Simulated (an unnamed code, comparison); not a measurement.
System: Si₃N₄ (cubic spinel (gamma)), space group Fd-3m (No. 227).

How it was computed, with the unnamed code: density functional and related methods for the ideal system with static nuclei, beside a published experiment.

The measurement: quoted from earlier experiment.

Settings: LDA: 420 eV, k mesh 6×6×6, own relaxed cell; PBE: 420 eV, k mesh 6×6×6, own relaxed cell; PBE+D3(BJ): 420 eV, k mesh 6×6×6, own relaxed cell; PBEsol: 420 eV, k mesh 6×6×6, own relaxed cell; r2SCAN: 500 eV, k mesh 6×6×6, own relaxed cell.

Predict the lattice constant a (Fd-3m, standard setting) by several levels of theory beside the measured value. The cases: LDA; PBE; PBE+D3(BJ); PBEsol; r2SCAN.

The measured value is 7.7381 ± 0.0002 Å. Nearest: PBE+D3(BJ). From nearest to farthest: PBE+D3(BJ) 7.736 (under 0.05 % off); PBEsol 7.744 (+0.1 %); r2SCAN 7.730 (−0.1 %); LDA 7.691 (−0.6 %); PBE 7.789 (+0.7 %) (values in Å). The measurement lies within the span of the levels: LDA falls short and PBE overshoots, the usual pattern of over- and underbinding.

```json
{"source": "LDA", "lattice constant (Å)": "7.691"}
{"source": "PBE", "lattice constant (Å)": "7.789"}
{"source": "PBE+D3(BJ)", "lattice constant (Å)": "7.736"}
{"source": "PBEsol", "lattice constant (Å)": "7.744"}
{"source": "r2SCAN", "lattice constant (Å)": "7.730"}
{"source": "measured", "lattice constant (Å)": "7.738"}
```

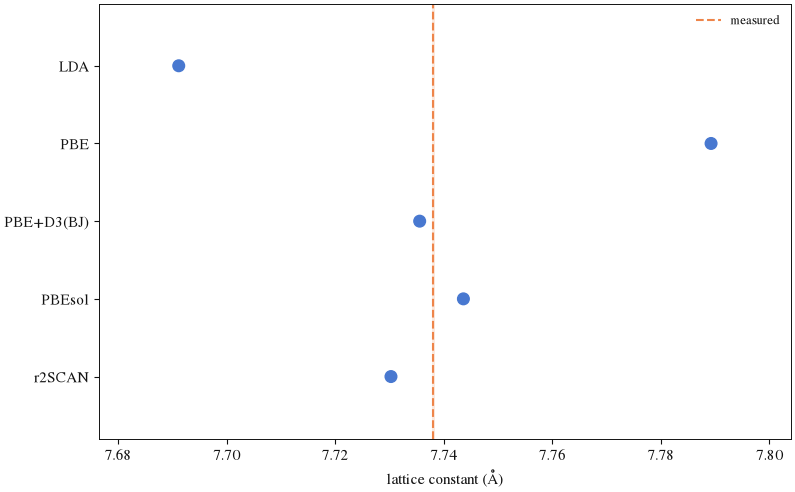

Keep in mind: measured value quoted from an earlier experiment; about the measurement: Experimental value from earlier work, listed for comparison; about the measurement and the calculation: same cubic cell edge of the spinel phase, measured on a powder against a static-nuclei cell; runs made as convergence tests (coarser mesh, lower cutoff, thinner slab) are left out here.

Notes kept with the whole set of runs made for this paper; some concern runs or levels that aren't shown here:
- The levels marked 'coarse k mesh' or 'cutoff lowered' are unconverged on purpose, to show what the saving costs.
- The runs used are flagged as follows: the SCF threshold is loose for the stress (PBE eos on 6×6×6, r2SCAN eos on 6×6×6, PBE, coarse k mesh eos on 2×2×2).

Run times: 14 of the runs behind this (unnamed code; inputs of 14 atoms) needed 0.53 s to 1.8 min of wall time each (median 9.5 s), on 1 to 4 threads of various AMD EPYC, Arm Neoverse and Intel Xeon processors. Among them: PBEsol single point, 2.1 s on 4 threads; r2SCAN single point, 2.7 s on 4 threads; LDA cell relaxation, 16 s on 4 threads; PBEsol cell relaxation (2 runs), 9.9 to 23 s each on 4 threads; r2SCAN cell relaxation, 19 s on 4 threads; PBEsol elastic-constant run, 1.8 min on 4 threads. The times give a sense of scale, and aren't a controlled comparison. The hosts were shared, and the unnamed code was a development build.
